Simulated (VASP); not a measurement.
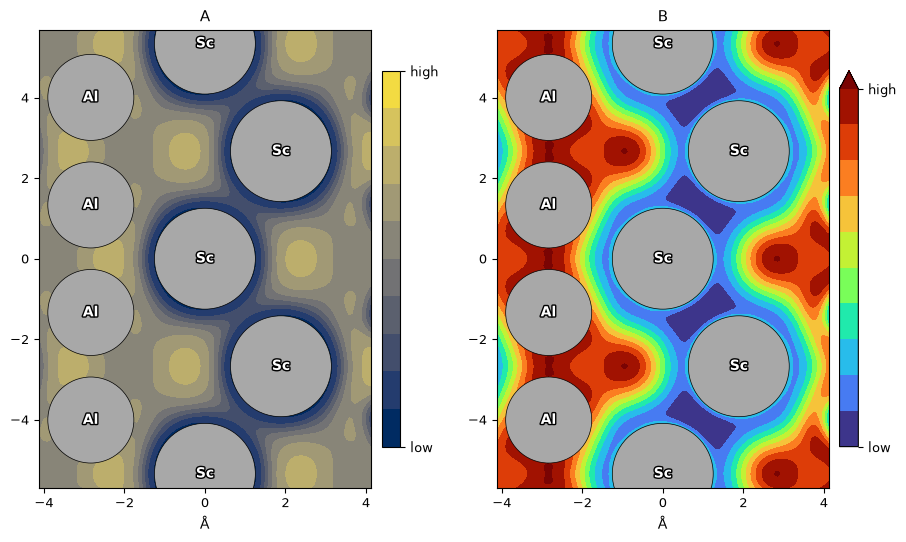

ScAl2: 2 fields on the (110) plane of the conventional cell, with unlabelled colour scales. Grey discs cover the atomic cores.

Space group Fd-3m; a cell that goes back to a database of computed crystals (as listed there, or changed since), not necessarily the ambient phase.

Theory: Kohn-Sham DFT of a periodic cell, PBE, VASP PAW PBE potentials, recommended (VASP 6.6.1).

```cif
data_structure
_symmetry_space_group_name_H-M 'P 1'
_symmetry_Int_Tables_number 1
_cell_length_a 7.5553
_cell_length_b 7.5553
_cell_length_c 7.5553
_cell_angle_alpha 90.000
_cell_angle_beta 90.000
_cell_angle_gamma 90.000
_cell_volume 431.28
loop_
_atom_site_label
_atom_site_type_symbol
_atom_site_fract_x
_atom_site_fract_y
_atom_site_fract_z
_atom_site_occupancy
Sc1 Sc 0.75000 0.25000 0.25000 1
Sc2 Sc 0.25000 0.75000 0.25000 1
Sc3 Sc 0.25000 0.25000 0.75000 1
Sc4 Sc 0.75000 0.75000 0.75000 1
Sc5 Sc 0.50000 0.00000 0.00000 1
Sc6 Sc 0.00000 0.50000 0.00000 1
Sc7 Sc 0.00000 0.00000 0.50000 1
Sc8 Sc 0.50000 0.50000 0.50000 1
Al1 Al 0.37500 0.37500 0.12500 1
Al2 Al 0.87500 0.87500 0.12500 1
Al3 Al 0.87500 0.37500 0.62500 1
Al4 Al 0.37500 0.87500 0.62500 1
Al5 Al 0.37500 0.12500 0.37500 1
Al6 Al 0.87500 0.62500 0.37500 1
Al7 Al 0.87500 0.12500 0.87500 1
Al8 Al 0.37500 0.62500 0.87500 1
Al9 Al 0.12500 0.37500 0.37500 1
Al10 Al 0.62500 0.87500 0.37500 1
Al11 Al 0.62500 0.37500 0.87500 1
Al12 Al 0.12500 0.87500 0.87500 1
Al13 Al 0.12500 0.12500 0.12500 1
Al14 Al 0.62500 0.62500 0.12500 1
Al15 Al 0.62500 0.12500 0.62500 1
Al16 Al 0.12500 0.62500 0.62500 1
```

**Match the panels to the quantities (electron localisation function and valence pseudo-density).**

Panel A: electron localisation function. Panel B: valence pseudo-density. From the grid: Al–Al (2.67 Å): ρ at the midpoint is about 0.25 e/Å³; the ELF peaks at about 0.70 between the atoms. Sc–Al (3.13 Å): ρ is about 0.14 e/Å³ halfway; the ELF peaks at about 0.60 in the valence shell of Al, 1.1 Å from its nucleus, and is about 0.35 at the midpoint.

Run time: the PBE single point behind this (6 atoms in its input) needed 41 s (wall time) on one MPI rank of Intel Xeon Platinum 8559C (Emerald Rapids). Command: `mpirun -np 1 vasp_std > vasp.out`. The host was shared with other jobs.
